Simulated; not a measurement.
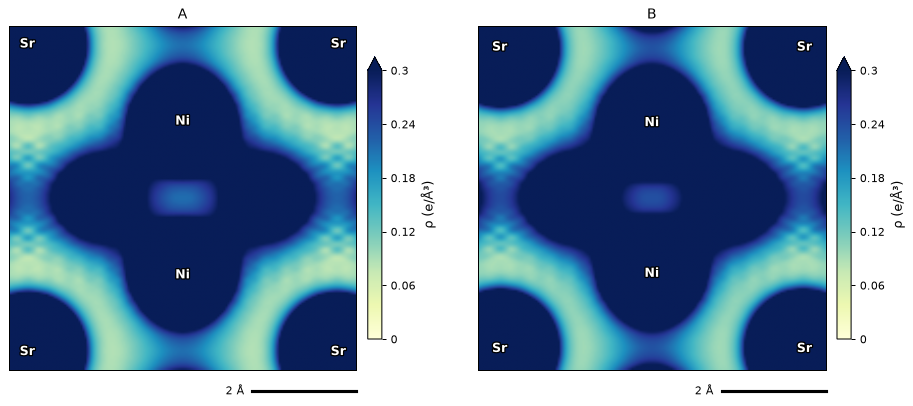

SrNi$_{2}$Ge$_{2}$. The valence electron density of two cells that differ in size, on the (110) plane of each (indices in the axes of the calculation cell), at one length scale and on one colour scale: A has 18.2 Å³ an atom and B 17.1.

Computed with an electronic-structure code, Kohn-Sham DFT of a periodic cell, PBE, built-in PAW.

The density is the valence pseudo-density of a PAW calculation; it isn't the true density close to the nuclei.

What changes from the larger cell to the smaller?

Answer. From the larger cell to the smaller, the shortest Sr–Ni contact goes from 3.34 to 3.27 Å, and the density at its midpoint from 0.09 to 0.11 e/Å³; the pressure goes from 0.7 to 7 GPa.

Time and hardware: of two timed runs behind this (PBE single point), the shorter took 28 s of wall time and the longer 30 s, on 2 threads of AMD EPYC 7B13 (Zen 3). Shared hosts; development build.
